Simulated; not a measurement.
## Run report: SiC$_{2}$N$_{4}$ (charge +0.5), single-point calculation

System: SiC$_{2}$N$_{4}$ (Pn-3m, 14 atoms in the cell, total charge +0.5).
Method: DFT PBE, scalar-relativistic, plane waves, PAW, no spin polarisation.

The structure derives from a Materials Project entry. Figures and captions count atoms from 1; the log counts them from 0 in places.

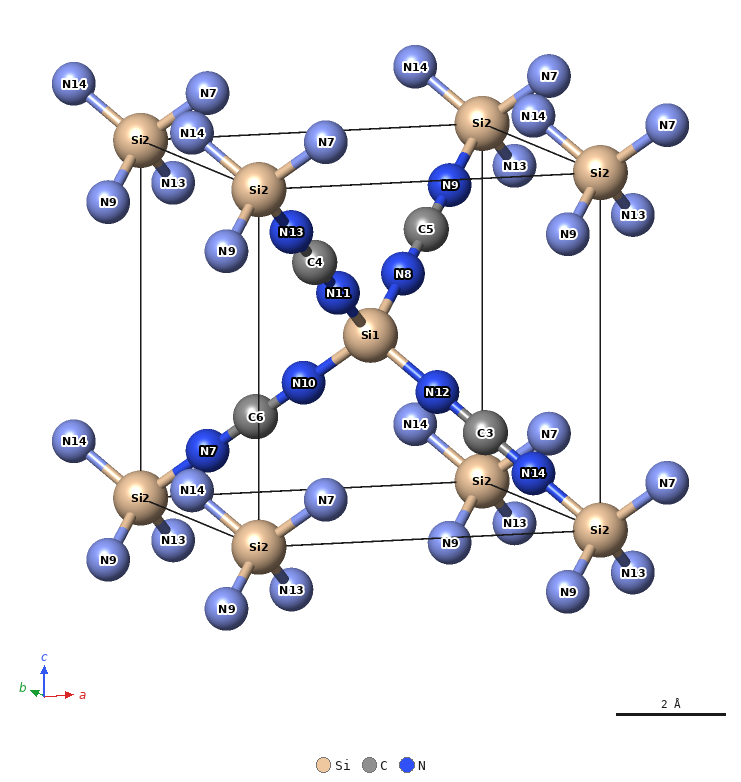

The input geometry (ball-and-stick view of the cell of the calculation, seen slightly off an axis; neighbours outside the cell are drawn fainter; atoms are numbered from 1 in the order of the input). Near neighbours in the crystal (not all of them lie inside the picture): Si has 4 N at 1.69 Å; C has 2 N at 1.21 Å; N has 1 C at 1.21 Å and 1 Si at 1.69 Å.

**Input file**
```yaml
crystal:
  lattice:
    - [6.684378, 0.0, 0.0]
    - [0.0, 6.684378, 0.0]
    - [0.0, 0.0, 6.684378]
  atoms:
    - { symbol: Si, position: [0.5, 0.5, 0.5] }
    - { symbol: Si, position: [0.0, 0.0, 0.0] }
    - { symbol: C, position: [0.75, 0.25, 0.25] }
    - { symbol: C, position: [0.25, 0.25, 0.75] }
    - { symbol: C, position: [0.75, 0.75, 0.75] }
    - { symbol: C, position: [0.25, 0.75, 0.25] }
    - { symbol: "N", position: [0.145541, 0.854459, 0.145541] }
    - { symbol: "N", position: [0.645541, 0.645541, 0.645541] }
    - { symbol: "N", position: [0.854459, 0.854459, 0.854459] }
    - { symbol: "N", position: [0.354459, 0.645541, 0.354459] }
    - { symbol: "N", position: [0.354459, 0.354459, 0.645541] }
    - { symbol: "N", position: [0.645541, 0.354459, 0.354459] }
    - { symbol: "N", position: [0.145541, 0.145541, 0.854459] }
    - { symbol: "N", position: [0.854459, 0.145541, 0.145541] }
total_charge: 0.5
basis:
  ecutwfc: 500
  fft_grid_basis: typed
kpoints:
  mp_grid: { grid: [4, 4, 4] }
hamiltonian:
  xc: pbe
scf:
  occupations: { method: gaussian, width: 0.05 }
output:
  forces: true
  stress: true
  eigenvalues: true
  bader: true
  write_density: true
  volumetric_format: npy
```

Launch command:
```bash
dft run input.yaml --threads 4 --pin off --max-ram 8192MiB --backend cpu --events-out ev --progress --plain --runs-dir out
```

**Log**
```
Engine: dft, x86_64-unknown-linux-gnu
Pseudopotentials: kind: paw
Pseudopotential: Si, paw, valence charge 4, recommended cutoff 420 eV (normal), Si.paw
Pseudopotential: C, paw, valence charge 4, recommended cutoff 420 eV (normal), C.paw
Pseudopotential: N, paw, valence charge 5, recommended cutoff 420 eV (normal), N.paw
Functional definition: PBE
  parameter kappa = 0.804
  parameter beta = 0.06672455060314922
  exchange = pbe_x(kappa = kappa, mu = beta*pi^2/3)
  correlation = pbe_c(beta = beta)
Crystal: 14 atoms, lattice volume = 298.664 Å³
Basis set: ecut = 500 eV, 7521 PW (Γ), exchange–correlation on 100×100×100 points (8 copies of the dense FFT grid, shifted against one another)
Bands: 46, of which v1, the nominal top of the filled ones, is band 32 counted from 1 (31 counted from 0)
Symmetry: 48 space group operations
Space group: Pn-3m (ITA 224), of the structure as read, at distance tolerance 6.7e-5 Å
k-points: 10 of 64
Non-local potential: Si, projectors of the file, l = 0: 2, l = 1: 2, l = 2: 2
Non-local potential: C, projectors of the file, l = 0: 2, l = 1: 2, l = 2: 1
Non-local potential: N, projectors of the file, l = 0: 2, l = 1: 2, l = 2: 1
PAW form: soft (Blöchl's): semilocal exchange-correlation on the pseudo side does not see the compensation charge
PAW one-centre angular grid: Si, 110 points (default); XC on 64 Gauss nodes
PAW one-centre angular grid: C, 110 points (default); XC on 64 Gauss nodes
PAW one-centre angular grid: N, 110 points (default); XC on 64 Gauss nodes
Initial density: superposition of atomic densities (neutral atoms scaled as one to the charged cell's electrons: chi_scale 0, normalization atom), corrected by the library's trained network
Initial wavefunctions: pseudopotential atomic-orbital guess
Functional: x = pbe(κ = 0.804, μ = 0.2195149727645171), c = pbe(β = 0.06672455060314922)
SCF iter   1: F=—  HF=-5349.358330 eV  |F-HF|=—  |Δ(HF+E_count)|=         —  Δρ=6.37e-3  dr2=8.87e-2  ethr=1.77e-3  ⟨swp⟩=8.7  Hψ=2500  notcnv=0  defer=9
preconditioner: auto → LDOS  [insulator: Δε(μ)=0.116 eV  Ē_g=14.253 eV  σ=0.050 eV  W_gap=0.87  n_scr=56 (ndim 8)  ℏωp=17.1 eV  f_vac=0.395  D(μ)=3.80/eV (n_scr^D=18)  ε∞_Penn≈2.4  β→1.0]
SCF iter   2: F=—  HF=-5349.337154 eV  |F-HF|=—  |Δ(HF+E_count)|=   2.12e-2  Δρ=2.73e-3  dr2=2.16e-2  ethr=1.40e-4  ⟨swp⟩=2.3  Hψ=918  notcnv=0  defer=87
SCF iter   3: F=—  HF=-5349.332287 eV  |F-HF|=—  |Δ(HF+E_count)|=   4.87e-3  Δρ=7.71e-4  dr2=2.70e-3  ethr=3.40e-5  ⟨swp⟩=2.0  Hψ=740  notcnv=0  defer=27
automatic band count: iteration 3 solves 40 bands in place of 46: the levels show a gap, and the empty bands left out lie too high to hold charge; the band table lists the bands solved (type scf.n_extra_bands for more)
SCF iter   4: F=—  HF=-5349.331653 eV  |F-HF|=—  |Δ(HF+E_count)|=   6.35e-4  Δρ=1.35e-4  dr2=4.06e-5  ethr=4.25e-6  ⟨swp⟩=2.5  Hψ=734  notcnv=0  defer=27
SCF iter   5: F=—  HF=-5349.331074 eV  |F-HF|=—  |Δ(HF+E_count)|=   5.78e-4  Δρ=3.57e-5  dr2=2.04e-6  ethr=6.39e-8  ⟨swp⟩=2.2  Hψ=689  notcnv=0  defer=27
SCF iter   6: F=-5349.331079 eV  HF=-5349.331078 eV  |F-HF|=8.16e-8  |Δ(HF+E_count)|=   3.98e-6  Δρ=6.17e-6  dr2=6.01e-8  ethr=1.57e-10  ⟨swp⟩=10.6  Hψ=2290  notcnv=0
SCF 1 converged in 6 iterations: F = -5349.331079 eV  dr2 = 6.01e-8
  greatest PAW one-centre occupation: 0.801 electrons in one spin orbital (limit 2), on the N atom at site 13 (counted from 0), in its partial waves of l = 0
SCF converged after 6 iterations
Free energy (F): -5349.331079 eV
Harris-Foulkes:  -5349.331078 eV  (|F-HF|=8.16e-8)
Internal energy: -5349.326382 eV  (E = F + TS)
E sigma→0 (E₀):  -5349.328730 eV
Entropy (-TS):   -0.004696 eV (-0.335 meV/atom)
Fermi energy:    -1.151563 eV
--- Per-component energies (eV) ---
  E_band       = -566.286965
  E_kinetic    = 1493.704379
  E_local      = -4989.902667  (includes V_loc(G=0)·N_el)
  E_nonlocal   = 529.005441
  E_hartree    = 1756.831296
  E_xc         = -766.320600
  E_vxc        = -919.172925  (∫ρ·V_xc dr)
  E_paw        = -2448.624404  (= ΣΔE_a)
  E_vpaw       = -193.574646  (= ΣTr[D̂ρ^β])
  E_aug_tail   = 0.000181  (compensation charges beyond the density's cutoff)
  E_ewald      = -924.020008
  E_smearing   = -0.004696  (= −TS)
  E_closure    = 0.000000  (closes the sum)
  E_deformation_potential = 3.129453  (in the stress; not in F)
  Σ components = -5349.331079   (vs F -5349.331079, Δ=0.00e0)
--- Forces (eV/Å), atoms counted from 1 ---
  atom   1  Si    -0.00000000     0.00000000     0.00000000
  atom   2  Si     0.00000000    -0.00000000    -0.00000000
  atom   3  C     -0.00000000    -0.00000000     0.00000000
  atom   4  C      0.00000000    -0.00000000     0.00000000
  atom   5  C      0.00000000    -0.00000000    -0.00000000
  atom   6  C      0.00000000    -0.00000000    -0.00000000
  atom   7  N      0.07464956    -0.07464956     0.07464956
  atom   8  N      0.07464956     0.07464956     0.07464956
  atom   9  N     -0.07464956    -0.07464956    -0.07464956
  atom  10  N     -0.07464956     0.07464956    -0.07464956
  atom  11  N     -0.07464956    -0.07464956     0.07464956
  atom  12  N      0.07464956    -0.07464956    -0.07464956
  atom  13  N      0.07464956     0.07464956    -0.07464956
  atom  14  N     -0.07464956     0.07464956     0.07464956
  max |Σ_I F_I| component: 1.25e-16 eV/Å
--- Stress (GPa, compression-positive) ---
        0.156011       0.000000      -0.000000
       -0.000000       0.156011       0.000000
        0.000000       0.000000       0.156011
  P = ⅓ Tr σ = 0.1560 GPa (1.560 kbar)
--- Band table (eV; the first three rows and the last of 10) ---
  k-point 0: bands = ["-19.3202", "-18.9214", "-18.9214", "-18.9214", "-17.9119", "-17.1621", "-17.1621", "-17.1621", "-12.6744", "-11.5099", "-9.3107", "-9.3107", "-9.3107", "-8.3827", "-8.3827", "-8.3827", "-5.8342", "-5.8342", "-5.5578", "-5.5578", "-5.5578", "-5.2279", "-5.2279", "-5.2279", "-2.7308", "-2.7308", "-2.7308", "-2.5330", "-2.5330", "-1.0587", "-1.0587", "-1.0587", "3.4350", "3.4350", "3.4350", "3.6844", "4.4180", "4.4180", "6.4116", "6.4116"]
  k-point 1: bands = ["-19.2774", "-19.0049", "-18.9213", "-18.9213", "-17.7832", "-17.2637", "-17.1622", "-17.1622", "-12.5261", "-11.7203", "-9.3198", "-9.3198", "-9.1266", "-8.4867", "-8.3656", "-8.3656", "-5.8036", "-5.7634", "-5.6090", "-5.5505", "-5.5505", "-5.3419", "-5.2839", "-5.2839", "-2.6896", "-2.5481", "-2.5472", "-2.5472", "-2.3161", "-1.2890", "-1.2587", "-1.2587", "3.4871", "3.6811", "3.6811", "4.0081", "4.1952", "4.7191", "5.8577", "5.9026"]
  k-point 2: bands = ["-19.1588", "-19.1588", "-18.9212", "-18.9212", "-17.5125", "-17.5125", "-17.1622", "-17.1622", "-12.1500", "-12.1500", "-9.3285", "-9.3285", "-8.7709", "-8.7709", "-8.3486", "-8.3486", "-5.7165", "-5.7165", "-5.5728", "-5.5728", "-5.5393", "-5.5393", "-5.3415", "-5.3415", "-2.6059", "-2.6059", "-2.2945", "-2.2945", "-1.8094", "-1.8094", "-1.5268", "-1.5268", "3.7735", "3.7735", "4.0028", "4.0028", "4.7893", "4.7893", "5.4182", "5.4182"]
  k-point 9: bands = ["-19.3077", "-18.9254", "-18.9254", "-18.9254", "-17.9151", "-17.1618", "-17.1618", "-17.1618", "-12.6722", "-11.5117", "-9.3083", "-9.3083", "-9.3083", "-8.3947", "-8.3947", "-8.3947", "-5.6977", "-5.6977", "-5.6977", "-5.6886", "-5.6886", "-5.1845", "-5.1845", "-5.1845", "-2.6578", "-2.6578", "-2.6578", "-2.5473", "-2.5473", "-1.0779", "-1.0779", "-1.0779", "3.3388", "3.3388", "3.3388", "4.4350", "4.4350", "5.8936", "5.8936", "5.8936"]
--- Bader charges: 14 sites ---
  site symbol  charge [e]  shift [e]
     0     Si      3.2491     0.0114
     1     Si      3.2491     0.0114
     2      C      1.8764     0.0118
     3      C      1.8764     0.0118
     4      C      1.8764     0.0118
     5      C      1.8764     0.0118
     6      N     -1.6880     0.0087
     7      N     -1.6880     0.0087
     8      N     -1.6880     0.0087
     9      N     -1.6880     0.0087
    10      N     -1.6880     0.0087
    11      N     -1.6880     0.0087
    12      N     -1.6880     0.0087
    13      N     -1.6880     0.0087
  estimated error of the sums over rays = 7.5e-4 e
```

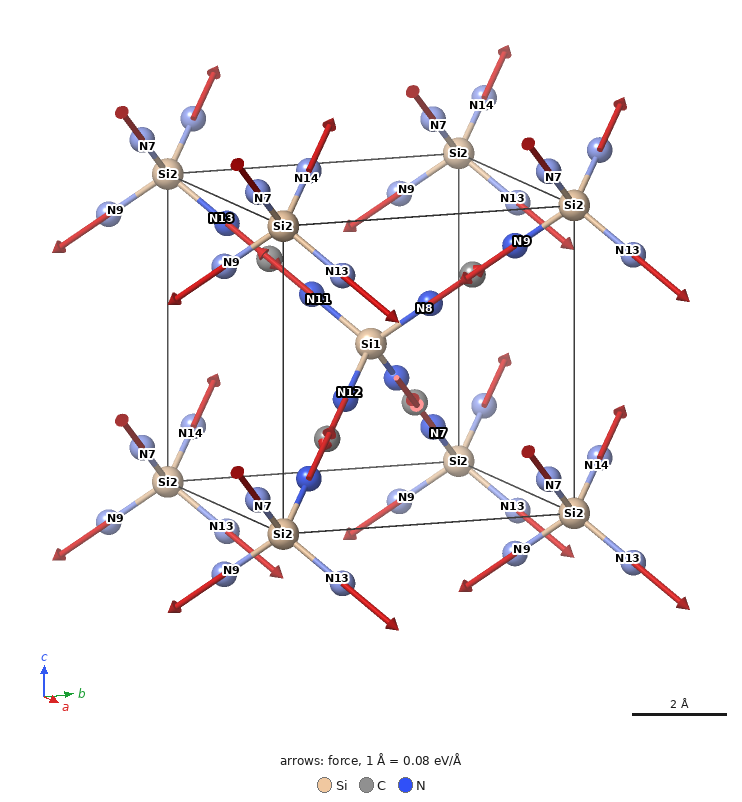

Forces on the atoms as red arrows (ball-and-stick view of the cell of the calculation, seen slightly off an axis; neighbours outside the cell are drawn fainter; atoms are numbered from 1 in the order of the input). The largest act on all 8 N atoms (0.13 eV/Å). The geometry is not a stationary point of this energy.

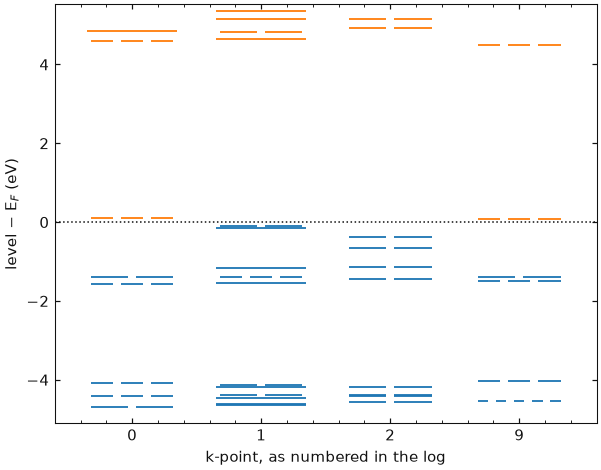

Kohn–Sham levels near the Fermi level (dotted) at the few k-points that the log prints; levels within 0.02 eV of each other stand side by side. The system is metallic on the full mesh.

**Results in brief**

- outcome: converged
- space group (tolerance 0.01 Å): Pn-3m (224)
- electrons treated: 63.500
- free energy: −5349.3311 eV
- Fermi energy: −1.152 eV
- gap on the k-point mesh: none (metallic)
- pressure: 0.16 GPa
- largest force (length of the vector): 0.129 eV/Å
- hardware: 4 threads of Intel Xeon (Sapphire Rapids), 64 GiB of memory available, shared host
- wall time: 46 s (CPU time 3 min)
- peak memory: 0.89 GiB
